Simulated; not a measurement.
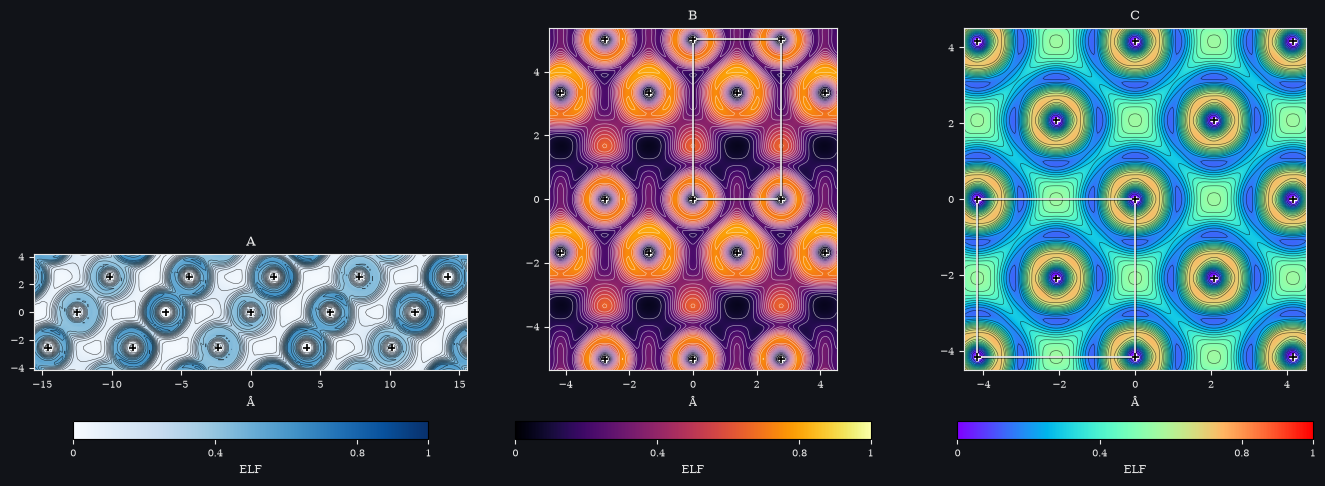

The ELF of 3 systems, each on a plane through atoms (crosses mark nuclei in the plane).

Level of theory: DFT, PBE, PAW with the program's default frozen-core files, scalar-relativistic.

System 1: Ta, the (001) plane of the conventional cell. Space group Fm-3m; computed pressure about 9 GPa in this cell; computed without spin polarisation.

```
Ta
1.0
     4.16297    0.00000    0.00000
     0.00000    4.16297    0.00000
     0.00000    0.00000    4.16297
Ta
4
Direct
  0.00000 0.00000 0.00000
  0.50000 0.50000 0.00000
  0.50000 0.00000 0.50000
  0.00000 0.50000 0.50000
```

System 2: WC, the (110) plane of the conventional cell. Space group P-6m2; changed on purpose from its base cell (zz strain of -2 %, PAW files); computed pressure about 18 GPa in this cell.

```
W C
1.0
     2.90050    0.00000    0.00000
    -1.45025    2.51191    0.00000
     0.00000    0.00000    2.77242
W C
1 1
Direct
  0.00000 0.00000 0.00000
  0.66667 0.33333 0.50000
```

System 3: Bi2Te3, the (110) plane of the conventional cell. Space group R3m; changed on purpose from its base cell (zz strain of +2 %, PAW files); not relaxed (largest force 1.2 eV/Å).

Match each panel to its system.

Answer. Panel A is system 3, Bi2Te3: the plane holds Bi and Te. Bi–Te (3.04 Å): the ELF peaks at about 0.65 in the valence shell of Te, 1.3 Å from its nucleus, and drops to about 0.35 between the two atoms. Panel B is system 2, WC: the plane holds W and C. W–C (2.17 Å): the ELF peaks at about 0.80 in the valence shell of C, 0.7 Å from its nucleus, and is about 0.30 at the midpoint. Panel C is system 1, Ta: the plane holds Ta. Ta–Ta (2.94 Å): the ELF is about 0.30 at the midpoint: no shared electron pair shows on this line.

Cost: 3 timed runs behind this took 1.9 to 18 s of wall time each, on 1 to 2 threads of Intel Xeon 6975P-C (Granite Rapids). Launch command of the longest: `dft run input.yaml --threads 2 --pin off --max-ram 6144MiB --backend cpu --events-out ev --progress --plain --runs-dir out`. The hosts were shared, and the program was a development build.
